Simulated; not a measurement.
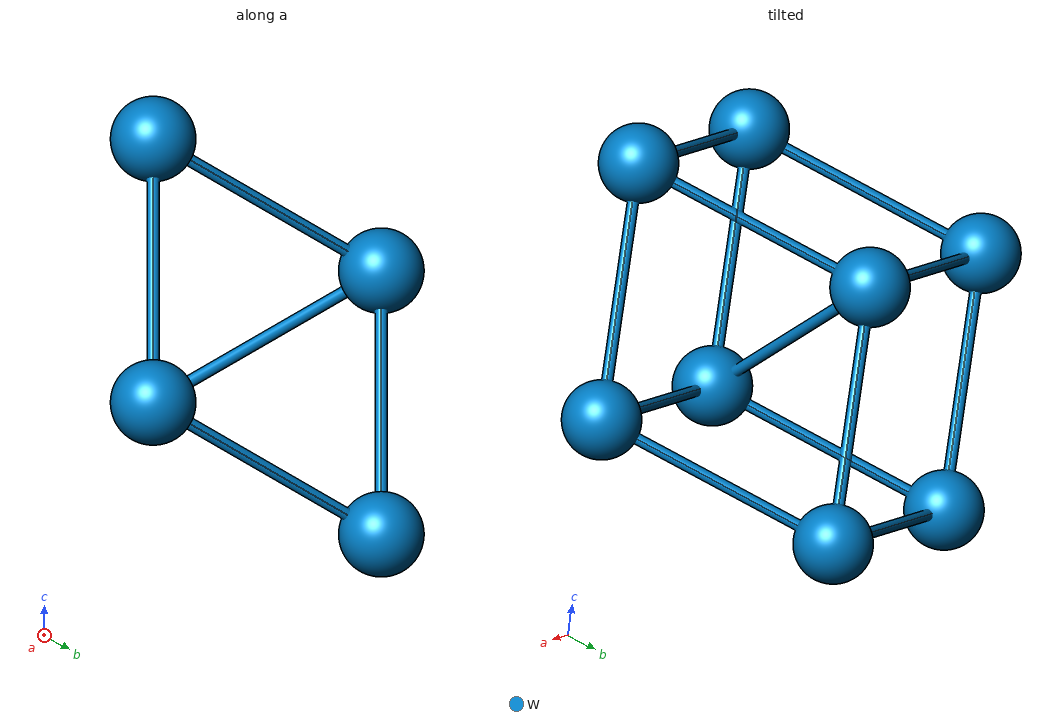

Ball-and-stick drawing of the structure, looking along the a axis and slightly off an axis. The box is the simulation cell; atoms on or close to its faces, edges and corners are drawn wherever they repeat.

Input used:
```yaml
crystal:
  lattice:
    - [-1.5557702, 1.5557702, 1.5557702]
    - [1.5557702, -1.5557702, 1.5557702]
    - [1.5557702, 1.5557702, -1.5557702]
  atoms:
    - { symbol: W, position: [0.0, 0.0, 0.0] }
basis:
  ecutwfc: 420
kpoints:
  mp_grid: { grid: [18, 18, 18] }
hamiltonian:
  xc: pbe
scf:
  occupations: { method: gaussian, width: 0.1 }
output:
  forces: true
  stress: true
  eigenvalues: true
```

Level of theory and settings: unnamed code, DFT PBE, scalar-relativistic, plane waves, PAW, a cutoff energy of 420 eV, the zone sampled with 18×18×18 points, Gaussian smearing of 0.1 eV, no spin polarisation.

Question: Is the electronic structure metallic or gapped?

Answer: No gap: in this calculation bands cross the Fermi level.

Question: Which way would the volume go on relaxing?

Answer: The computed pressure is 24.3 GPa (compressed: it would expand).

The model was built from a measured structure from the Crystallography Open Database. The cell was then strained or its atoms displaced on purpose. The program was used for an electronic-structure calculation on it.

At this level of theory the cell isn't at rest (compressed, at 24 GPa), so its distances can differ from those at equilibrium, the more so the softer the solid.

The PBE single point behind this took 1.5 s on one thread (processor not recorded). The program was a development build.
